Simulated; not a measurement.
**Two runs on KIO3**

System: KIO3 (R3m, 5 atoms in the cell).
Method of the first run: DFT PBE, scalar-relativistic, plane waves, PAW, no spin polarisation.

The structure derives from an entry of the Crystallography Open Database. Text and figures count atoms from 1; the logs count them from 0 in places.

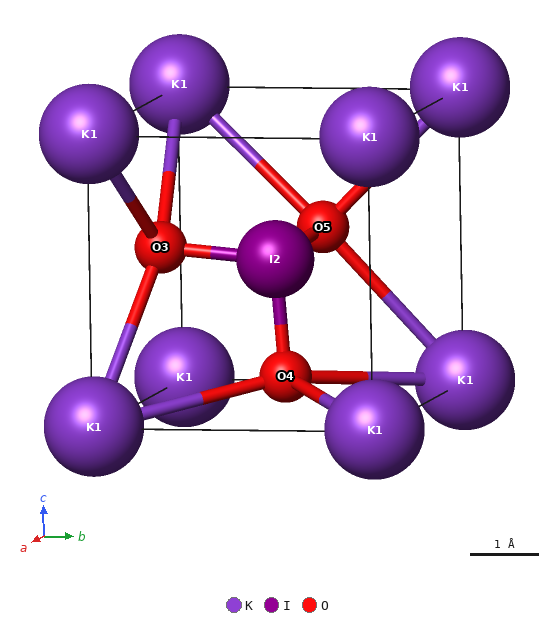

**Figure 1.** The input geometry (ball-and-stick view of the cell of the calculation, seen slightly off an axis; atoms are numbered from 1 in the order of the input).

### Input, the first run
```yaml
crystal:
  lattice:
    - [3.0747050235, 1.775181773, 2.720642]
    - [-3.0747050235, 1.775181773, 2.720642]
    - [0.0, -3.550363546, 2.720642]
  atoms:
    - { symbol: K, position: [0.0093, 0.0093, 0.0093] }
    - { symbol: I, position: [0.5, 0.5, 0.5] }
    - { symbol: O, position: [0.5442, 0.1072, 0.5442] }
    - { symbol: O, position: [0.5442, 0.5442, 0.1072] }
    - { symbol: O, position: [0.1072, 0.5442, 0.5442] }
basis:
  ecutwfc: 420
kpoints:
  mp_grid: { grid: [6, 6, 6] }
hamiltonian:
  xc: pbe
scf:
  occupations: { method: gaussian, width: 0.05 }
output:
  forces: true
  stress: true
  eigenvalues: true
```

Hardware: 1 thread of an Arm (aarch64) CPU, shared host.

### Output, shortened to warnings, some set-up lines, iterations and results (the first run)
```
Basis set: ecut = 420 eV, 1743 PW (Γ), exchange–correlation on 60×60×60 points (8 copies of the dense FFT grid, shifted against one another)
Symmetry: 6 space group operations
k-points: 32 of 216 (time reversal used)
Initial density: superposition of atomic densities (neutral atoms: chi_scale 0, normalization atom), corrected by the library's trained network
[...]
SCF iter   1: F=—  HF=-10749.799206 eV  |F-HF|=—  |Δ(HF+E_count)|=         —  Δρ=2.50e-3  dr2=1.80e-3  ethr=1.77e-3  ⟨swp⟩=7.0  Hψ=4916  notcnv=0
SCF iter   2: F=—  HF=-10749.799934 eV  |F-HF|=—  |Δ(HF+E_count)|=   7.28e-4  Δρ=1.32e-3  dr2=4.75e-4  ethr=4.08e-6  ⟨swp⟩=2.8  Hψ=1889  notcnv=0  defer=18
SCF iter   3: F=—  HF=-10749.800671 eV  |F-HF|=—  |Δ(HF+E_count)|=   7.38e-4  Δρ=2.59e-4  dr2=3.87e-5  ethr=1.08e-6  ⟨swp⟩=2.0  Hψ=1405  notcnv=0  defer=19
SCF iter   4: F=—  HF=-10749.800856 eV  |F-HF|=—  |Δ(HF+E_count)|=   1.85e-4  Δρ=8.77e-5  dr2=5.49e-6  ethr=8.80e-8  ⟨swp⟩=2.0  Hψ=1532  notcnv=0  defer=18
SCF iter   5: F=—  HF=-10749.800863 eV  |F-HF|=—  |Δ(HF+E_count)|=   6.71e-6  Δρ=3.91e-5  dr2=1.17e-6  ethr=1.25e-8  ⟨swp⟩=2.0  Hψ=1542  notcnv=0  defer=19
SCF iter   6: F=—  HF=-10749.800863 eV  |F-HF|=—  |Δ(HF+E_count)|=   1.79e-7  Δρ=1.79e-5  dr2=2.12e-7  ethr=2.66e-9  ⟨swp⟩=2.0  Hψ=1345  notcnv=0  defer=19
SCF iter   7: F=-10749.800863 eV  HF=-10749.800863 eV  |F-HF|=4.28e-9  |Δ(HF+E_count)|=   2.81e-8  Δρ=3.94e-6  dr2=1.19e-8  ethr=2.27e-10  ⟨swp⟩=10.8  Hψ=4222  notcnv=0
SCF 1 converged in 7 iterations: F = -10749.800863 eV  dr2 = 1.19e-8
SCF converged after 7 iterations
Free energy (F): -10749.800863 eV
Harris-Foulkes:  -10749.800863 eV  (|F-HF|=4.28e-9)
Internal energy: -10749.800863 eV  (E = F + TS)
E sigma→0 (E₀):  -10749.800863 eV
Fermi energy:    7.000364 eV
--- Per-component energies (eV) ---
  E_band       = -544.987726
  E_kinetic    = 976.915603
  E_local      = -4036.718042  (includes V_loc(G=0)·N_el)
  E_nonlocal   = 66.845963
  E_hartree    = 1789.282857
  E_xc         = -486.658861
  E_vxc        = -578.657689  (∫ρ·V_xc dr)
  E_paw        = -6072.611467  (= ΣΔE_a)
  E_vpaw       = -551.949541  (= ΣTr[D̂ρ^β])
  E_aug_tail   = 0.007243  (compensation charges beyond the density's cutoff)
  E_ewald      = -2986.864160
  E_smearing   = -0.000000  (= −TS)
  E_closure    = 0.000000  (closes the sum)
  Σ components = -10749.800863   (vs F -10749.800863, Δ=0.00e0)
--- Forces (eV/Å), atoms counted from 1 ---
  atom   1  K     -0.00000000    -0.00000000    -0.11688737
  atom   2  I      0.00000000    -0.00000000     4.05090916
  atom   3  O      2.27673940    -1.31447610    -1.31132921
  atom   4  O     -0.00000000     2.62895221    -1.31132921
  atom   5  O     -2.27673940    -1.31447610    -1.31132921
  max |Σ_I F_I| component: 3.42e-5 eV/Å
--- Stress (GPa, compression-positive) ---
       12.828893       0.000000       0.000000
        0.000000      12.828893       0.000000
        0.000000       0.000000       6.865994
  P = ⅓ Tr σ = 10.8413 GPa (108.413 kbar)
```

For the second run the input was changed thus:
```diff
-    - [3.0747050235, 1.775181773, 2.720642]
-    - [-3.0747050235, 1.775181773, 2.720642]
-    - [0.0, -3.550363546, 2.720642]
+    - [3.2648929631, 1.8849868311, 2.720642]
+    - [-3.2648929631, 1.8849868311, 2.720642]
+    - [0.0, -3.7699736622, 2.720642]
```

Predict how the results change.

With the same functional and potentials, the second run lies 65.2 meV per atom lower. The gap on the mesh goes from 3.03 to 2.92 eV. The pressure goes from 10.84 to −1.60 GPa. The largest force goes from 4.051 to 0.137 eV/Å. The volume per atom goes from 17.82 to 20.09 Å³. The number of SCF iterations is the same. The plane waves at Γ go from 1743 to 1959.

### Output, shortened to warnings, some set-up lines, iterations and results (the second run)
```
Basis set: ecut = 420 eV, 1959 PW (Γ), exchange–correlation on 64×64×64 points (8 copies of the dense FFT grid, shifted against one another)
Symmetry: 6 space group operations
k-points: 32 of 216 (time reversal used)
Initial density: superposition of atomic densities (neutral atoms: chi_scale 0, normalization atom), corrected by the library's trained network
[...]
SCF iter   1: F=—  HF=-10750.126001 eV  |F-HF|=—  |Δ(HF+E_count)|=         —  Δρ=2.49e-3  dr2=3.03e-3  ethr=1.77e-3  ⟨swp⟩=7.0  Hψ=4919  notcnv=0
SCF iter   2: F=—  HF=-10750.126221 eV  |F-HF|=—  |Δ(HF+E_count)|=   2.20e-4  Δρ=1.24e-3  dr2=6.01e-4  ethr=6.89e-6  ⟨swp⟩=2.4  Hψ=1861  notcnv=0  defer=15
SCF iter   3: F=—  HF=-10750.126719 eV  |F-HF|=—  |Δ(HF+E_count)|=   4.98e-4  Δρ=4.36e-4  dr2=1.07e-4  ethr=1.37e-6  ⟨swp⟩=2.7  Hψ=1494  notcnv=0  defer=15
SCF iter   4: F=—  HF=-10750.126826 eV  |F-HF|=—  |Δ(HF+E_count)|=   1.07e-4  Δρ=1.24e-4  dr2=1.19e-5  ethr=2.42e-7  ⟨swp⟩=2.0  Hψ=1152  notcnv=0  defer=15
SCF iter   5: F=—  HF=-10750.126983 eV  |F-HF|=—  |Δ(HF+E_count)|=   1.57e-4  Δρ=4.50e-5  dr2=1.99e-6  ethr=2.71e-8  ⟨swp⟩=3.0  Hψ=1474  notcnv=0  defer=15
SCF iter   6: F=—  HF=-10750.126987 eV  |F-HF|=—  |Δ(HF+E_count)|=   3.75e-6  Δρ=1.18e-5  dr2=1.89e-7  ethr=4.52e-9  ⟨swp⟩=2.0  Hψ=1239  notcnv=0  defer=15
SCF iter   7: F=-10750.126987 eV  HF=-10750.126987 eV  |F-HF|=1.26e-8  |Δ(HF+E_count)|=   3.99e-7  Δρ=2.95e-6  dr2=1.01e-8  ethr=2.27e-10  ⟨swp⟩=10.5  Hψ=4309  notcnv=0
SCF 1 converged in 7 iterations: F = -10750.126987 eV  dr2 = 1.01e-8
SCF converged after 7 iterations
Free energy (F): -10750.126987 eV
Harris-Foulkes:  -10750.126987 eV  (|F-HF|=1.26e-8)
Internal energy: -10750.126987 eV  (E = F + TS)
E sigma→0 (E₀):  -10750.126987 eV
Fermi energy:    5.336991 eV
--- Per-component energies (eV) ---
  E_band       = -595.369468
  E_kinetic    = 966.087276
  E_local      = -4188.393059  (includes V_loc(G=0)·N_el)
  E_nonlocal   = 65.001554
  E_hartree    = 1842.783602
  E_xc         = -484.059476
  E_vxc        = -575.095454  (∫ρ·V_xc dr)
  E_paw        = -6069.938405  (= ΣΔE_a)
  E_vpaw       = -548.544027  (= ΣTr[D̂ρ^β])
  E_aug_tail   = 0.007253  (compensation charges beyond the density's cutoff)
  E_ewald      = -2881.615732
  E_smearing   = -0.000000  (= −TS)
  E_closure    = 0.000000  (closes the sum)
  Σ components = -10750.126987   (vs F -10750.126987, Δ=0.00e0)
--- Forces (eV/Å), atoms counted from 1 ---
  atom   1  K     -0.00000000     0.00000000    -0.10053105
  atom   2  I      0.00000000     0.00000000     0.06947562
  atom   3  O     -0.11862531     0.06848836     0.01034104
  atom   4  O     -0.00000000    -0.13697671     0.01034104
  atom   5  O      0.11862531     0.06848836     0.01034104
  max |Σ_I F_I| component: 3.23e-5 eV/Å
--- Stress (GPa, compression-positive) ---
       -2.060603       0.000000      -0.000000
        0.000000      -2.060603      -0.000000
       -0.000000      -0.000000      -0.672863
  P = ⅓ Tr σ = -1.5980 GPa (-15.980 kbar)
```

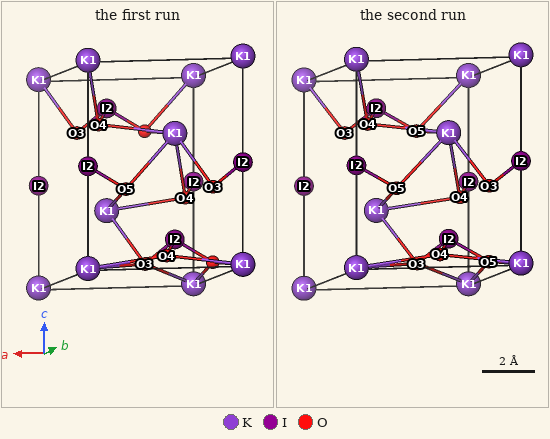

**Figure 2.** The two input geometries at one scale (ball-and-stick view of the cell 3 times as large as that of the calculation, set on its symmetry axes, seen at an oblique angle). The atoms keep their places relative to the cell (all moves are under 0.005 Å). The drawn cell changes as follows: a = b 6.149 → 6.530 Å (+6.2 %), c stays at 8.162 Å; the volume changes by +12.8 %. Among the contacts that change: K1–O3 3.116 → 3.305 Å, I2–O3 1.759 → 1.844 Å.

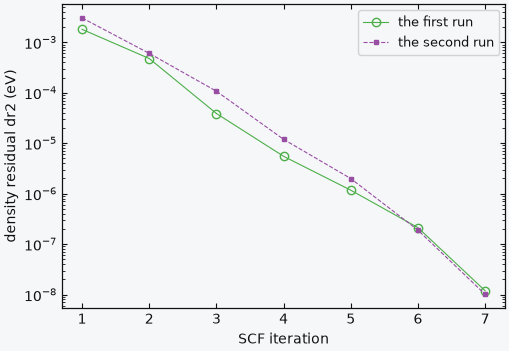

**Figure 3.** Convergence of the two runs: density residual dr2 against the SCF iteration. The first run takes 7 iterations in all, and the second run takes 7.

### The two runs side by side

```tsv
quantity	the first run	the second run
outcome	converged	converged
free energy per atom (eV)	−2149.9602	−2150.0254
gap on the mesh (eV)	3.03	2.92
pressure (GPa)	10.84	−1.60
volume per atom (Å³)	17.82	20.09
largest force (eV/Å)	4.051	0.137
SCF iterations	7	7
irreducible k-points	32	32
plane waves at Γ	1743	1959
wall time (shared host)	8.5 s	9.2 s
```

For the first run: The cell is under a pressure of 10.8 GPa at this level, so it is not at its equilibrium volume.
